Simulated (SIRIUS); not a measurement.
# Ge (Imma) in SIRIUS: reference runs

How does Ge come out in PBEsol? The cell is run as given and disturbed.

Program: SIRIUS 7.12.0. These are calculated values, not measurements. Logs are shortened: lines on timing, memory, paths and dates and some standing lists are left out, and cuts for length are marked. The log counts tension as positive stress, the text compression.

## 1. The structure

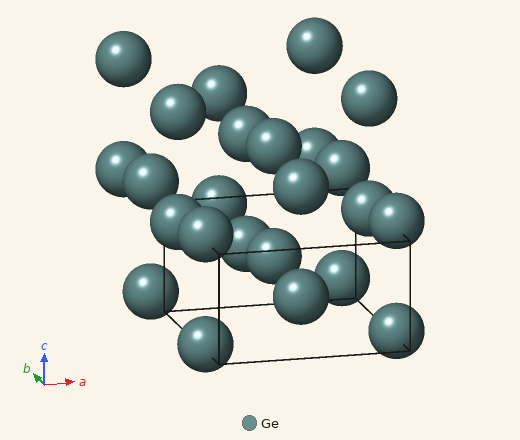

The structure, seen slightly off an axis (germanium teal).

This isn't the form of Ge at room conditions, which is diamond.

## 2. Single point, PBEsol

The input, sirius.json:

```json
{
  "control": {
    "processing_unit": "cpu",
    "std_evp_solver_name": "lapack",
    "gen_evp_solver_name": "lapack",
    "verbosity": 2,
    "print_forces": true,
    "ortho_rf": true,
    "use_second_variation": true,
    "rmt_max": 3.0,
    "num_bands_to_print": 24,
    "save_wf": true
  },
  "parameters": {
    "electronic_structure_method": "full_potential_lapwlo",
    "xc_functionals": ["XC_GGA_X_PBE_SOL", "XC_GGA_C_PBE_SOL"],
    "core_relativity": "dirac",
    "valence_relativity": "iora",
    "num_fv_states": 29,
    "smearing": "fermi_dirac",
    "smearing_width": 0.0018374661,
    "pw_cutoff": 20,
    "gk_cutoff": 3.5,
    "lmax_apw": 10,
    "lmax_rho": 8,
    "lmax_pot": 8,
    "num_mag_dims": 0,
    "auto_rmt": 0,
    "ngridk": [11, 11, 11],
    "shiftk": [0, 0, 0],
    "num_dft_iter": 80,
    "energy_tol": 1e-07,
    "density_tol": 1e-05,
    "use_symmetry": true
  },
  "settings": {"tol_ne": 1e-10},
  "iterative_solver": {"type": "exact"},
  "mixer": {"type": "anderson", "beta": 0.5, "max_history": 8},
  "unit_cell": {
    "lattice_vectors": [
      [-4.716563655, 5.0094050639, 2.7154362856],
      [4.716563655, -5.0094050639, 2.7154362856],
      [4.716563655, 5.0094050639, -2.7154362856]
    ],
    "atom_types": ["Ge"],
    "atom_files": {"Ge": "Ge.json"},
    "atoms": {"Ge": [[0.314057, 0.064057, 0.25], [0.685943, 0.935943, 0.75]]}
  }
}
```

The input, Ge.json:

```json
{
  "name": "germanium",
  "symbol": "Ge",
  "number": 32,
  "mass": 72.64,
  "rmin": 1e-06,
  "rmt": 2.4,
  "nrmt": 800,
  "rinf": 16.93,
  "core": "1s2s2p",
  "valence": [
    {"basis": [{"enu": 0.05, "dme": 0, "n": 0, "auto": 0}, {"enu": 0.05, "dme": 1, "n": 0, "auto": 0}]},
    {"l": 0, "n": 1, "basis": [{"enu": 0.0553, "dme": 0, "n": 0, "auto": 0}]},
    {"l": 1, "n": 2, "basis": [{"enu": 0.15, "dme": 0, "n": 0, "auto": 0}]},
    {"l": 2, "n": 3, "basis": [{"enu": 0.15, "dme": 0, "n": 0, "auto": 0}]},
    {"l": 3, "n": 4, "basis": [{"enu": 0.15, "dme": 0, "n": 0, "auto": 0}]}
  ],
  "lo": [
    {
      "l": 0,
      "basis": [{"enu": 0.0553, "dme": 0, "n": 0, "auto": 0}, {"enu": 0.0553, "dme": 1, "n": 0, "auto": 0}]
    },
    {
      "l": 0,
      "basis": [{"enu": 0.0553, "dme": 1, "n": 0, "auto": 0}, {"enu": 0.0553, "dme": 2, "n": 0, "auto": 0}]
    },
    {
      "l": 0,
      "basis": [{"enu": -5.8505, "dme": 0, "n": 3, "auto": 1}, {"enu": -5.8505, "dme": 1, "n": 3, "auto": 1}]
    },
    {
      "l": 0,
      "basis": [{"enu": 0.0553, "dme": 0, "n": 0, "auto": 0}, {"enu": 2.1386, "dme": 0, "n": 0, "auto": 0}]
    },
    {"l": 1, "basis": [{"enu": 0.15, "dme": 0, "n": 0, "auto": 0}, {"enu": 0.15, "dme": 1, "n": 0, "auto": 0}]},
    {
      "l": 1,
      "basis": [{"enu": -3.9366, "dme": 0, "n": 3, "auto": 1}, {"enu": -3.9366, "dme": 1, "n": 3, "auto": 1}]
    },
    {
      "l": 1,
      "basis": [{"enu": -3.9366, "dme": 1, "n": 3, "auto": 1}, {"enu": 0.15, "dme": 0, "n": 0, "auto": 0}]
    },
    {"l": 1, "basis": [{"enu": 0.15, "dme": 0, "n": 0, "auto": 0}, {"enu": 3.3444, "dme": 0, "n": 0, "auto": 0}]},
    {"l": 2, "basis": [{"enu": 0.15, "dme": 0, "n": 0, "auto": 0}, {"enu": 0.15, "dme": 1, "n": 0, "auto": 0}]},
    {
      "l": 2,
      "basis": [{"enu": -0.7892, "dme": 0, "n": 3, "auto": 1}, {"enu": -0.7892, "dme": 1, "n": 3, "auto": 1}]
    },
    {
      "l": 2,
      "basis": [{"enu": -0.7892, "dme": 1, "n": 3, "auto": 1}, {"enu": 0.15, "dme": 0, "n": 0, "auto": 0}]
    },
    {"l": 2, "basis": [{"enu": 0.15, "dme": 0, "n": 0, "auto": 0}, {"enu": 3.7611, "dme": 0, "n": 0, "auto": 0}]},
    {"l": 3, "basis": [{"enu": 0.15, "dme": 0, "n": 0, "auto": 0}, {"enu": 0.15, "dme": 1, "n": 0, "auto": 0}]},
    {"l": 3, "basis": [{"enu": 0.15, "dme": 0, "n": 0, "auto": 0}, {"enu": 3.1708, "dme": 0, "n": 0, "auto": 0}]}
  ],
  "free_atom": [... radial grid and density of the free atom, the start of the SCF ...]
}
```

The input, sirius_start.json:

```json
{
  "control": {
    "processing_unit": "cpu",
    "std_evp_solver_name": "lapack",
    "gen_evp_solver_name": "lapack",
    "verbosity": 1,
    "print_forces": false,
    "ortho_rf": true,
    "use_second_variation": true,
    "rmt_max": 3.0,
    "num_bands_to_print": 24,
    "save_wf": false
  },
  "parameters": {
    "electronic_structure_method": "full_potential_lapwlo",
    "xc_functionals": ["XC_LDA_X", "XC_LDA_C_PW"],
    "core_relativity": "dirac",
    "valence_relativity": "iora",
    "num_fv_states": 29,
    "smearing": "fermi_dirac",
    "smearing_width": 0.0055123983,
    "pw_cutoff": 20,
    "gk_cutoff": 2.8,
    "lmax_apw": 10,
    "lmax_rho": 8,
    "lmax_pot": 8,
    "num_mag_dims": 0,
    "auto_rmt": 0,
    "ngridk": [4, 4, 4],
    "shiftk": [0, 0, 0],
    "num_dft_iter": 30,
    "energy_tol": 0.01,
    "density_tol": 0.05,
    "use_symmetry": true
  },
  "settings": {"tol_ne": 1e-10},
  "iterative_solver": {"type": "exact"},
  "mixer": {"type": "anderson", "beta": 0.5, "max_history": 8},
  "unit_cell": {
    "lattice_vectors": [
      [-4.716563655, 5.0094050639, 2.7154362856],
      [4.716563655, -5.0094050639, 2.7154362856],
      [4.716563655, 5.0094050639, -2.7154362856]
    ],
    "atom_types": ["Ge"],
    "atom_files": {"Ge": "Ge.json"},
    "atoms": {"Ge": [[0.314057, 0.064057, 0.25], [0.685943, 0.935943, 0.75]]}
  }
}
```

Potentials or basis: all-electron FP-LAPW, apw+lo standard.

Run with:

```bash
> OMP_NUM_THREADS=1 sirius.scf --input=sirius_start.json --output=start.json
> OMP_NUM_THREADS=1 sirius.scf --input=sirius.json --output=output.json --task=1
```

The log of the run:

```text
[info] SIRIUS version : 7.12.0
[info] number of MPI ranks           : 1
[info] MPI grid                      : 1 1
[info] maximum number of OMP threads : 1
[fft] FFT context for density and potential
[fft] =====================================
[fft]   plane wave cutoff                     : 20
[fft]   grid size                             : 50 50 50   total : 125000
[fft]   grid limits                           : -24 25   -24 25   -24 25
[fft]   number of G-vectors within the cutoff : 34717
[fft]   number of G-shells                    : 4748
[fft] FFT context for coarse grid
[fft] =====================================
[fft]   plane wave cutoff                     : 7
[fft]   grid size                             : 20 20 20   total : 8000
[fft]   grid limits                           : -9 10   -9 10   -9 10
[fft]   number of G-vectors within the cutoff : 1467
[fft]   number of G-shells                    : 236
[unit cell] lattice vectors
[unit cell]   a1 :      -4.7165636550      5.0094050639      2.7154362856
[unit cell]   a2 :       4.7165636550     -5.0094050639      2.7154362856
[unit cell]   a3 :       4.7165636550      5.0094050639     -2.7154362856
[unit cell] reciprocal lattice vectors
[unit cell]   b1 :      -0.0000000000      0.6271388745      1.1569384523
[unit cell]   b2 :       0.6660765938      0.0000000000      1.1569384523
[unit cell]   b3 :       0.6660765938      0.6271388745      0.0000000000
[unit cell] unit cell volume :       256.63238432 [a.u.^3]
[unit cell] 1/sqrt(omega)    :         0.06242295
[unit cell] MT volume        :       115.81167158 (45.13%)
[unit cell] IT volume        :       140.82071274 (54.87%)
[unit cell] number of atom types : 1
[unit cell] type id : 0 symbol : Ge mt_radius :   2.400000 num_atoms : 2
[unit cell] total number of atoms : 2
[unit cell] number of symmetry classes : 1
[unit cell] atom id  type id  class id             position                      vector_field
[unit cell] ------------------------------------------------------------------------------------------
[unit cell]      0        0        0      0.31406   0.06406   0.25000      0.00000   0.00000   0.00000
[unit cell]      1        0        0      0.68594   0.93594   0.75000      0.00000   0.00000   0.00000
[unit cell] atom id         position (Cartesian, a.u.)
[unit cell] ---------------------------------------------
[unit cell]      0       0.000000    2.504703    0.347885
[unit cell]      1       4.716564    2.504703    2.367551
[unit cell] class id : 0 atom id : 0 1
[unit cell] minimum bond length:     5.057493
[sym] space group number   : 74
[sym] international symbol : Imma
[... 454 lines left out ...]
[diagonalize] ik:    3   -5.764792   -5.764780   -3.828882   -3.828873   -3.828470   -3.828371   -3.827763   -3.827669   -0.669780   -0.667612   -0.667192   -0.666949   -0.665844   -0.665776   -0.665185   -0.664749   -0.663200   -0.661402   -0.182118    0.069637    0.166387    0.232695    0.290862    0.317156
[diagonalize] ik:    4   -5.764790   -5.764780   -3.828895   -3.828888   -3.828468   -3.828372   -3.827745   -3.827685   -0.668870   -0.667595   -0.666747   -0.666631   -0.665964   -0.665961   -0.664817   -0.664304   -0.663668   -0.662253   -0.134518    0.053108    0.164871    0.184177    0.245429    0.341127
[diagonalize] ...
[diagonalize] ik:  211   -5.764789   -5.764784   -3.828875   -3.828853   -3.828481   -3.828363   -3.827794   -3.827641   -0.669434   -0.667584   -0.667044   -0.666094   -0.665900   -0.665510   -0.664571   -0.664430   -0.664380   -0.663454   -0.085155   -0.045553    0.055040    0.055760    0.233883    0.512190
[diagonalize] ik:  212   -5.764789   -5.764782   -3.828888   -3.828869   -3.828477   -3.828366   -3.827795   -3.827637   -0.669003   -0.667191   -0.667071   -0.666699   -0.665827   -0.665425   -0.665182   -0.664455   -0.664084   -0.662573   -0.052942   -0.026823    0.068949    0.082246    0.149662    0.441128
[diagonalize] ik:  213   -5.764788   -5.764786   -3.828860   -3.828838   -3.828482   -3.828363   -3.827800   -3.827638   -0.670496   -0.668194   -0.667156   -0.666198   -0.665406   -0.665215   -0.664744   -0.664401   -0.663836   -0.663674   -0.095230   -0.077950    0.023756    0.048064    0.400152    0.489603
[diagonalize] ik:  214   -5.764788   -5.764787   -3.828860   -3.828837   -3.828485   -3.828360   -3.827796   -3.827641   -0.670432   -0.668160   -0.666823   -0.666480   -0.665283   -0.665085   -0.664875   -0.664705   -0.663720   -0.663702   -0.105739   -0.063326    0.032980    0.033988    0.399971    0.488967
[diagonalize] ik:  215   -5.764788   -5.764786   -3.828865   -3.828841   -3.828484   -3.828361   -3.827799   -3.827638   -0.670215   -0.667950   -0.666875   -0.666482   -0.665554   -0.665276   -0.664654   -0.664163   -0.663938   -0.663929   -0.091870   -0.060273    0.027343    0.037176    0.327301    0.543496
[generate_core_charge_density] atom class : 0
[generate_core_charge_density]   n,l,k : 1 0 1  energy :        -401.97904575
[generate_core_charge_density]   n,l,k : 2 0 1  energy :         -49.94442625
[generate_core_charge_density]   n,l,k : 2 1 1  energy :         -44.39393718
[generate_core_charge_density]   n,l,k : 2 1 2  energy :         -43.22383244
[find] Total energy                   :   -4195.10700839 (Ha),   -8390.21401677 (Ry)
[find] iteration : 1, RMS (target) : 8.7911e-02 (1.0000e-05) , energy difference (target) : 4.5432e-05 (1.0000e-07)
[find] Total energy                   :   -4195.10699460 (Ha),   -8390.21398921 (Ry)
[find] iteration : 2, RMS (target) : 1.5300e-03 (1.0000e-05) , energy difference (target) : 1.3783e-05 (1.0000e-07)
[find] Total energy                   :   -4195.10699380 (Ha),   -8390.21398760 (Ry)
[find] iteration : 3, RMS (target) : 6.8014e-04 (1.0000e-05) , energy difference (target) : 8.0052e-07 (1.0000e-07)
[find] Total energy                   :   -4195.10699548 (Ha),   -8390.21399097 (Ry)
[find] iteration : 4, RMS (target) : 7.2778e-05 (1.0000e-05) , energy difference (target) : -1.6807e-06 (1.0000e-07)
[find] Total energy                   :   -4195.10699535 (Ha),   -8390.21399071 (Ry)
[find] iteration : 5, RMS (target) : 1.2833e-05 (1.0000e-05) , energy difference (target) : 1.2923e-07 (1.0000e-07)
[find] Charges and magnetic moments
[find] --------------------------------------------------------------------------------
[find] atom      charge    core leakage
[... 8 lines left out ...]
[find] valence_eval_sum               :     -81.89279511
[find] core_eval_sum                  :   -2330.98385724
[find] kinetic energy                 :    4281.20426768
[find] enuc                           :   -5075.45756489
[find] <rho|V^{XC}>                   :    -205.10904974
[find] <rho|E^{XC}>                   :    -156.36777329
[find] <mag|B^{XC}>                   :       0.00000000
[find] <rho|V^{H}>                    :   -6488.97187029
[find] smearing (-TS)                 :      -0.00023360
[find] SCF correction                 :       0.00001034
[find] Total energy                   :   -4195.10699531 (Ha),   -8390.21399062 (Ry)
[find] Free energy (E-TS)             :   -4195.10722891 (Ha),   -8390.21445783 (Ry)
[find] band gap (eV)                  :       0.00000000
[find] Efermi                         :       0.24000409
[find] iteration : 6, RMS (target) : 8.1111e-07 (1.0000e-05) , energy difference (target) : 4.3899e-08 (1.0000e-07)
[find] converged after 7 SCF iterations!
[find] Charges and magnetic moments
[find] --------------------------------------------------------------------------------
[find] atom      charge    core leakage
[find] --------------------------------------------------------------------------------
[find]    0   30.448701    0.000000e+00
[find]    1   30.448701    0.000000e+00
[find] total core leakage    : 0.00000000e+00
[find] interstitial charge   : 3.102597
[find] total charge          : 63.999999
[find] Energy
[find] --------------------------------------------------------------------------------
[find] valence_eval_sum               :     -81.89279511
[find] core_eval_sum                  :   -2330.98385724
[find] kinetic energy                 :    4281.20426768
[find] enuc                           :   -5075.45756489
[find] <rho|V^{XC}>                   :    -205.10904974
[find] <rho|E^{XC}>                   :    -156.36777329
[find] <mag|B^{XC}>                   :       0.00000000
[find] <rho|V^{H}>                    :   -6488.97187029
[find] smearing (-TS)                 :      -0.00023360
[find] SCF correction                 :       0.00001034
[find] Total energy                   :   -4195.10699531 (Ha),   -8390.21399062 (Ry)
[find] Free energy (E-TS)             :   -4195.10722891 (Ha),   -8390.21445783 (Ry)
[find] band gap (eV)                  :       0.00000000
[find] Efermi                         :       0.24000409
[ground_state]
[ground_state] ==== total Forces in Ha/bohr =====
[ground_state] atom:    0, force:       0.0000000      0.0000000      0.0011251
[ground_state] atom:    1, force:      -0.0000000     -0.0000000     -0.0011251
[ground_state] ==== contribution from density =====
[ground_state] atom:    0, force:       0.0000000     -0.0000000      0.0056470
[ground_state] atom:    1, force:       0.0000000      0.0000000     -0.0056470
[ground_state] ==== contribution from Hartree potential =====
[ground_state] atom:    0, force:       0.0000000      0.0000000     -0.0124301
[ground_state] atom:    1, force:       0.0000000      0.0000000      0.0124301
[ground_state] ==== contribution from IBS =====
[ground_state] atom:    0, force:       0.0000000      0.0000000      0.0079082
[ground_state] atom:    1, force:      -0.0000000     -0.0000000     -0.0079082
```

Wall time 2.2 min (1 thread of Arm Neoverse V1, shared host); peak memory 0.83 GiB.

What came out:

| Item | Value |
| --- | --- |
| Free energy | -114154.6831 eV |
| Largest force | 0.058 eV/Å |
| Band gap on the k mesh | none (metal or under the smearing width) |
| All electrons inside the program's atomic spheres | Ge 30.45 (radii Ge 2.4 bohr) |

Forces on the atoms (eV/Å):
```
Ge   0.000  0.000  0.058
Ge   0.000  0.000 -0.058
```

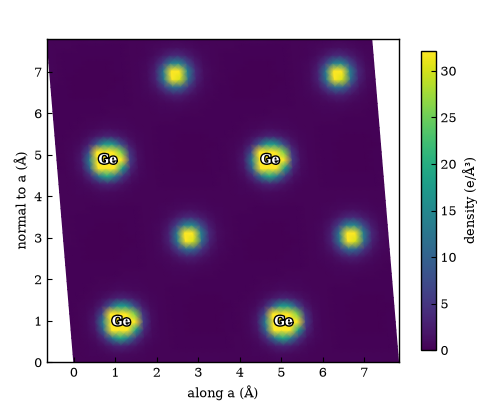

Electron density as the program wrote it (all-electron density) in the ac plane at y = 0.064 (fractional), which holds Ge.

## 3. Single point, PBEsol (atoms moved at random)

sirius.json, as its differences from that of step 2:

```diff
@@ -46,3 +46,3 @@
     "atom_files": {"Ge": "Ge.json"},
-    "atoms": {"Ge": [[0.314057, 0.064057, 0.25], [0.685943, 0.935943, 0.75]]}
+    "atoms": {"Ge": [[0.298396, 0.037242, 0.239335], [0.694525, 0.947546, 0.753839]]}
   }
```

Ge.json is that of step 2.

sirius_start.json, as its differences from that of step 2:

```diff
@@ -46,3 +46,3 @@
     "atom_files": {"Ge": "Ge.json"},
-    "atoms": {"Ge": [[0.314057, 0.064057, 0.25], [0.685943, 0.935943, 0.75]]}
+    "atoms": {"Ge": [[0.298396, 0.037242, 0.239335], [0.694525, 0.947546, 0.753839]]}
   }
```

Potentials or basis: all-electron FP-LAPW, apw+lo standard.

Run with:

```bash
> OMP_NUM_THREADS=1 sirius.scf --input=sirius_start.json --output=start.json
> OMP_NUM_THREADS=1 sirius.scf --input=sirius.json --output=output.json --task=1
```

Run time: 6.7 min. Hardware: 1 thread of Arm Neoverse V1, shared host; peak memory 1.9 GiB.

Results (log left out):

```
Free energy                                       : -114154.6736 eV
Largest force                                     : 0.155 eV/Å
Band gap on the k mesh                            : none (metal or under the smearing width)
All electrons inside the program's atomic spheres : Ge 30.45 (radii Ge 2.4 bohr)
```

Forces on the atoms (eV/Å):
```
Ge   0.146  0.004  0.049
Ge  -0.146 -0.004 -0.049
```

Levels at points of the mesh, in eV from the Fermi level:
```
           k point  band 20  band 21  band 22  band 23  band 24  band 25
(0.00, 0.00, 0.00)    -3.85    -2.35    -1.94     3.35     7.01     7.10
```

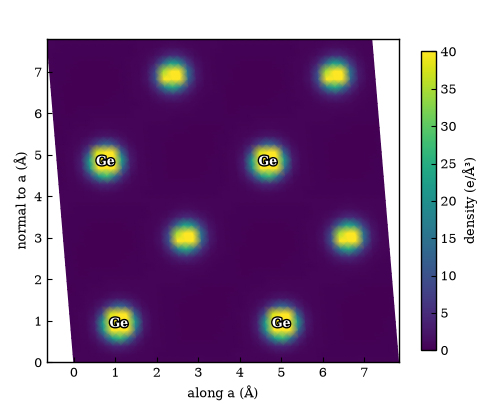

Electron density as the program wrote it (all-electron density) in the ac plane at y = 0.037 (fractional), which holds Ge.
